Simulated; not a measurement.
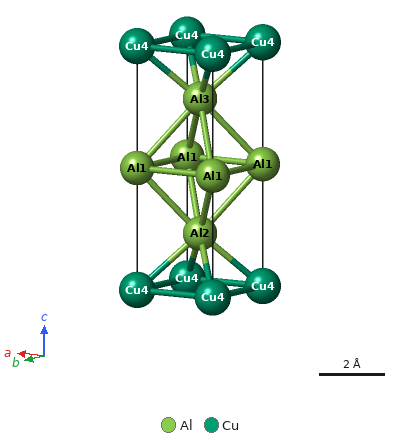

The structure (ball-and-stick view of the cell of the calculation, seen at an oblique angle; atoms are numbered from 1 in the order of the input).

# Phonon calculation, with input and output: Al$_{3}$Cu

The run: phonon calculation of Al$_{3}$Cu (P4/mmm, 4 atoms in the cell). Method and program: DFT PBE, scalar-relativistic, plane waves, PAW, no spin polarisation.

The structure derives from a Materials Project entry. Some settings of this run were made unusual or wrong on purpose. Figures and captions count atoms from 1; the log counts them from 0 in places.

## The input
```yaml
crystal:
  lattice:
    - [2.8095977613, 0.0, 0.0]
    - [0.0, 2.8095977613, 0.0]
    - [0.0, 0.0, 7.6446201187]
  atoms:
    - { symbol: Al, position: [0.0, 0.0, 0.5] }
    - { symbol: Al, position: [0.5, 0.5, 0.2234703075] }
    - { symbol: Al, position: [0.5, 0.5, 0.7765296925] }
    - { symbol: Cu, position: [0.0, 0.0, 0.0] }
basis:
  ecutwfc: 100
kpoints:
  mp_grid: { grid: [16, 16, 6] }
hamiltonian:
  xc: pbe
scf:
  occupations: { method: fermi_dirac, width: 0.15 }
  max_iter: 100
output:
  eigenvalues: true
phonons:
  method: dfpt
```

Machine: 1 thread of AMD EPYC (Zen 3), 64 GiB of memory available, shared host.

Run as:
```bash
dft run input.yaml --threads 1 --pin off --max-ram 3072MiB --backend cpu --events-out ev --progress --plain --runs-dir out
```

## The program's output
```
Warning: basis.ecutwfc = 100 eV is below the records' recommended 420 eV, and the density's cutoff is lower with it unless basis.ecutrho_ratio is high enough to keep the records' density cutoff: compare with a run at a higher cutoff
zone centre: on kpoints.mp_grid the ground state, and the responses unless they are solved on pairs of k-points, stand on 324 of the mesh's 1536 k-points, reduced under 4 symmetry operations, with k and −k counted as one. Each operation leaves every solved displacement unchanged or reverses it
Engine: dft, x86_64-unknown-linux-gnu
Pseudopotentials: kind: paw
Pseudopotential: Al, paw, valence charge 3, recommended cutoff 420 eV (normal), Al.paw
Pseudopotential: Cu, paw, valence charge 19, recommended cutoff 420 eV (normal), Cu.paw
Functional definition: PBE
  parameter kappa = 0.804
  parameter beta = 0.06672455060314922
  exchange = pbe_x(kappa = kappa, mu = beta*pi^2/3)
  correlation = pbe_c(beta = beta)
Crystal: 4 atoms, lattice volume = 60.345 Å³
Basis set: ecut = 100 eV, 145 PW (Γ), exchange–correlation on 20×20×50 points (8 copies of the dense FFT grid, shifted against one another)
Bands: 18, of which v1, the nominal top of the filled ones, is band 14 counted from 1 (13 counted from 0)
Symmetry: 16 space group operations
k-points: 324 of 1536 (irreducible under 4 space group operations, time reversal used)
Non-local potential: Al, projectors of the file, l = 0: 2, l = 1: 2, l = 2: 1
Non-local potential: Cu, projectors of the file, l = 0: 3, l = 1: 2, l = 2: 3, l = 3: 1
PAW form: soft (Blöchl's): semilocal exchange-correlation on the pseudo side does not see the compensation charge
PAW one-centre angular grid: Al, 110 points (default); XC on 64 Gauss nodes
PAW one-centre angular grid: Cu, 590 points (default); XC on 64 Gauss nodes
Initial density: superposition of atomic densities (neutral atoms: chi_scale 0, normalization atom), corrected by the library's trained network
Initial wavefunctions: pseudopotential atomic-orbital guess
Functional: x = pbe(κ = 0.804, μ = 0.2195149727645171), c = pbe(β = 0.06672455060314922)
SCF iter   1: F=—  HF=-7997.736269 eV  |F-HF|=—  |Δ(HF+E_count)|=         —  Δρ=1.47e0  dr2=1.05e3  ethr=1.77e-3  ⟨swp⟩=6.0  Hψ=60336  notcnv=0
automatic band count: the SCF goes on with 22 bands, as 18 were too few: the levels above may hold too much charge
preconditioner: auto → LDOS  [metal: Δε(μ)=0.013 eV  Ē_g=8.977 eV  σ=0.150 eV  W_gap=0.02  n_scr=16 (ndim 8)  ℏωp=21.4 eV  f_vac=0.106  D(μ)=2.56/eV (n_scr^D=18)  β→1.0]
SCF iter   2: F=—  HF=-7759.537729 eV  |F-HF|=—  |Δ(HF+E_count)|=    2.38e2  Δρ=5.86e-1  dr2=2.50e2  ethr=1.77e-3  ⟨swp⟩=5.8  Hψ=39077  notcnv=0  defer=29
SCF iter   3: F=—  HF=-7724.096173 eV  |F-HF|=—  |Δ(HF+E_count)|=    3.54e1  Δρ=2.09e-1  dr2=1.55e2  ethr=1.77e-3  ⟨swp⟩=7.5  Hψ=37817  notcnv=0  defer=294
SCF iter   4: F=—  HF=-7696.783373 eV  |F-HF|=—  |Δ(HF+E_count)|=    2.73e1  Δρ=1.10e-1  dr2=7.09e0  ethr=1.77e-3  ⟨swp⟩=5.3  Hψ=24209  notcnv=0  defer=313
SCF iter   5: F=—  HF=-7694.269124 eV  |F-HF|=—  |Δ(HF+E_count)|=    2.51e0  Δρ=2.96e-2  dr2=9.34e-1  ethr=1.77e-3  ⟨swp⟩=2.8  Hψ=16010  notcnv=0  defer=304
SCF iter   6: F=—  HF=-7693.940651 eV  |F-HF|=—  |Δ(HF+E_count)|=   3.28e-1  Δρ=2.59e-3  dr2=4.77e-3  ethr=1.77e-3  ⟨swp⟩=2.3  Hψ=12271  notcnv=0  defer=306
SCF iter   7: F=—  HF=-7693.939295 eV  |F-HF|=—  |Δ(HF+E_count)|=   1.36e-3  Δρ=8.62e-4  dr2=6.46e-4  ethr=1.70e-5  ⟨swp⟩=1.9  Hψ=8190  notcnv=0  defer=304
SCF iter   8: F=—  HF=-7693.939010 eV  |F-HF|=—  |Δ(HF+E_count)|=   2.85e-4  Δρ=3.27e-4  dr2=7.94e-5  ethr=2.31e-6  ⟨swp⟩=1.1  Hψ=6877  notcnv=0  defer=304
SCF iter   9: F=—  HF=-7693.938967 eV  |F-HF|=—  |Δ(HF+E_count)|=   4.32e-5  Δρ=8.15e-5  dr2=4.82e-6  ethr=2.84e-7  ⟨swp⟩=1.4  Hψ=7396  notcnv=0  defer=304
SCF iter  10: F=—  HF=-7693.938964 eV  |F-HF|=—  |Δ(HF+E_count)|=   3.46e-6  Δρ=2.19e-6  dr2=4.67e-9  ethr=1.72e-8  ⟨swp⟩=2.5  Hψ=9759  notcnv=0  defer=304
SCF iter  11: F=—  HF=-7693.938964 eV  |F-HF|=—  |Δ(HF+E_count)|=   6.67e-7  Δρ=2.67e-7  dr2=1.13e-10  ethr=1.67e-11  ⟨swp⟩=2.1  Hψ=8923  notcnv=0  defer=304
SCF iter  12: F=-7693.938964 eV  HF=-7693.938964 eV  |F-HF|=4.55e-12  |Δ(HF+E_count)|=  1.46e-11  Δρ=2.81e-8  dr2=5.50e-13  ethr=1.00e-12  ⟨swp⟩=9.3  Hψ=31835  notcnv=0
the search or the solves at the SCF's close seem to have found levels that the self-consistency loop had missed (the run counts 1). By its estimate they hold under 1e-12 electrons; where the run keeps them, the occupations were computed again with them
SCF 1 converged in 12 iterations: F = -7693.938964 eV  dr2 = 5.50e-13
  greatest PAW one-centre occupation: 1.610 electrons in one spin orbital (limit 2), on the Cu atom at site 3 (counted from 0), in its partial waves of l = 1
```

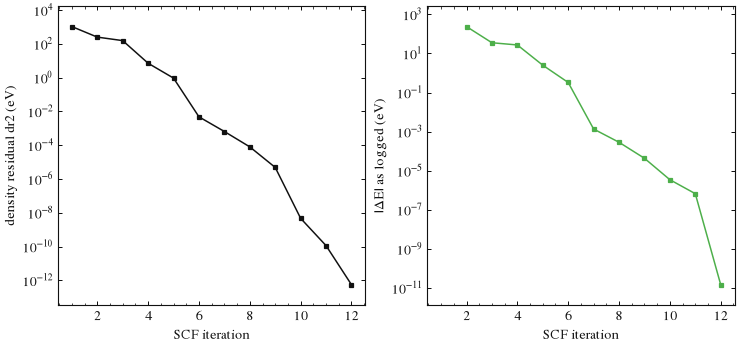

Convergence of the self-consistent field: density residual dr2 and size of the energy change against the SCF iteration. The residual falls at every step.

```
DFPT response loops at Γ: preconditioner auto → Kerker (q_TF=auto, 2.401 Å⁻¹) (partly filled bands, converged f_vac=0.016); β = 1.00, the filter's whole step (`scf.mixing.beta` (0.50) is not read by the response loops under this deck's `scf.mixing.preconditioner`; to damp them name `kerker` or `kerker_dos`, under which they read `scf.mixing.beta`, and type it under 1.00, their step now; both keys bind the ground state too); Broyden in place of MSR1
SCF converged after 12 iterations
Free energy (F): -7693.938964 eV
Harris-Foulkes:  -7693.938964 eV  (|F-HF|=4.55e-12)
Internal energy: -7693.832553 eV  (E = F + TS)
E sigma→0 (E₀):  -7693.885759 eV
Entropy (-TS):   -0.106411 eV (-26.603 meV/atom)
Fermi energy:    11.021586 eV
--- Per-component energies (eV) ---
  E_band       = -1016.027266
  E_kinetic    = 654.311419
  E_local      = -6301.705324  (includes V_loc(G=0)·N_el)
  E_nonlocal   = 417.958162
  E_hartree    = 2549.332874
  E_xc         = -263.463320
  E_vxc        = -273.855779  (∫ρ·V_xc dr)
  E_paw        = -3053.223403  (= ΣΔE_a)
  E_vpaw       = -606.204046  (= ΣTr[D̂ρ^β])
  E_aug_tail   = -5.197452  (compensation charges beyond the density's cutoff)
  E_ewald      = -1691.845509
  E_smearing   = -0.106411  (= −TS)
  E_closure    = 0.000000  (closes the sum)
  Σ components = -7693.938964   (vs F -7693.938964, Δ=0.00e0)
--- Band table (eV; the first three rows and the last of 324) ---
  k-point 0: bands = ["-153.2664", "-105.3531", "-105.3531", "-93.0924", "-34.6881", "-26.5398", "-24.6869", "-17.1606", "-17.1606", "-0.5485", "2.1270", "2.7721", "9.9898", "10.6952", "17.3325", "18.1274", "18.1274", "19.2806", "20.4580", "20.4580", "20.7417", "20.7417"]
  k-point 1: bands = ["-153.6062", "-104.2169", "-104.2169", "-96.0477", "-31.6737", "-27.8402", "-25.5292", "-17.7607", "-17.7607", "-0.5635", "1.4437", "3.4557", "8.6696", "12.0724", "17.3807", "18.2399", "18.2399", "19.2769", "19.8341", "19.8341", "20.2317", "21.1969"]
  k-point 2: bands = ["-153.0794", "-104.2183", "-104.2183", "-94.0844", "-31.6954", "-25.7152", "-25.4869", "-17.8230", "-17.8230", "-0.3842", "0.9127", "4.5468", "7.2454", "13.9581", "17.4299", "18.1654", "18.4245", "18.4245", "19.0394", "19.2777", "19.2777", "21.4475"]
  k-point 323: bands = ["-155.6838", "-105.2376", "-99.0146", "-99.0146", "-27.2271", "-27.2271", "-25.4827", "-21.7431", "-13.5467", "9.0909", "9.8186", "9.8186", "10.0108", "10.0108", "10.5447", "10.6298", "11.4637", "14.7192", "14.7192", "14.7236", "14.7236", "15.1828"]
--- Phonons (Γ-DFPT): 6 representative perturbations + reference, on 324 of 1536 k-points (Σ response iterations 32) ---
  k mesh reduced under 4 symmetry operations, with k and −k counted as one. Each operation leaves every solved displacement unchanged or reverses it
  ASR residual: 9.860e-1 → 0.000e0 eV/Å²; symmetrization residual: 9.304e-6 eV/Å²
  ASR residual per site (eV/Å²): 2.23e-2 1.99e-2 1.99e-2 9.86e-1
  Γ frequencies (cm⁻¹): -307.37 -208.62 -208.62 -146.82 -141.67 -141.67 0.00 0.00 0.00 188.22 188.22 273.71
  non-analytic LO–TO correction: not included (Born effective charges unavailable; polar crystals: no LO–TO splitting at Γ)
```

## Outcome

```tsv
quantity	value
outcome	converged
space group (tolerance 0.01 Å)	P4/mmm (123)
electrons treated	28
free energy	−7693.9390 eV
Fermi energy	11.022 eV
gap on the k-point mesh	none (metallic)
wall time	86 s
peak memory	0.47 GiB
```

## What went wrong

Some settings of this run were drawn to be unusual or wrong. It converged; results that depend on the unusual settings are not reference values. Results for this metal are sensitive to the k-point mesh. The program warns: the cutoff is below the recommended one.
